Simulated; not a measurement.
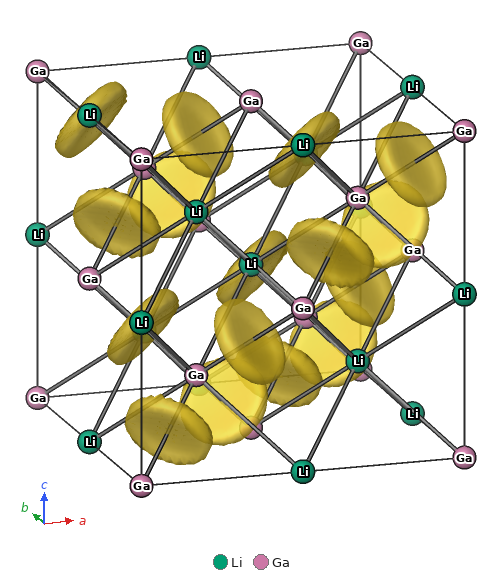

Figure. LiGa. Isosurface of the electron localisation function at 0.55 (yellow), seen slightly off an axis. Only the valence region is drawn (cores and ρ < 0.01 e/Å³ removed). Sticks mark near contacts.

Space group Fd-3m.

Level of theory: DFT r2SCAN, scalar-relativistic, plane waves, PAW.

### Describe the localisation domains.

The ELF exceeds this value in 16 regions between bonded Ga–Ga atoms, counted in one cell of 16 atoms. Regions shared between cells count once. Along the contacts the grid gives the following. Li–Li (2.67 Å): the ELF is about 0.10 at the midpoint (no shared electron pair shows on this line). Li–Ga (2.67 Å): the ELF is about 0.45 at the midpoint.

Run time: a run of the r2SCAN single point behind this (4 atoms in its input) needed 53 s of wall time on one thread of Intel Xeon Platinum 8488C (Sapphire Rapids). The host was shared with other jobs. The program was a development build.
